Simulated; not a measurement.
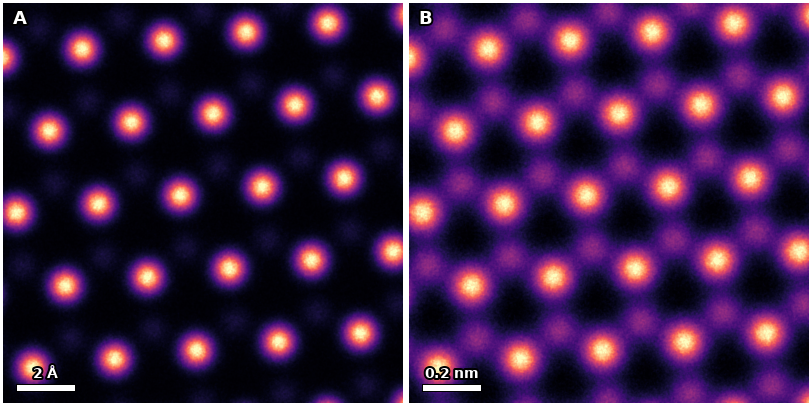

Two simulated images of the same area of GaN (Fmm2, No. 42) along [110], with a probe of 0.85 Å. One is incoherent Z contrast (Z^1.6 per atom), the other the projected potential of neutral atoms blurred by the probe (iDPC-like, thin sample). Brightness is counted from the darkest point of the image. Shot noise was added. Structure used: the geometry relaxed with DFT r2SCAN, scalar-relativistic, plane waves, PAW; the starting structure was generated, so it need not be a known form of this composition.

Question: Which panel is which, and how can one tell?

Answer: A is the Z-contrast image and B the potential image. The columns of 1 N per repeat reach about 9 % of the brightest peak (1 Ga) in A but about 39 % in B, mainly since the potential grows much more slowly with atomic number.

Time and hardware: the r2SCAN cell relaxation behind this (2 atoms in its input) took 30 s of wall time on one thread (processor not recorded). The program was a development build.
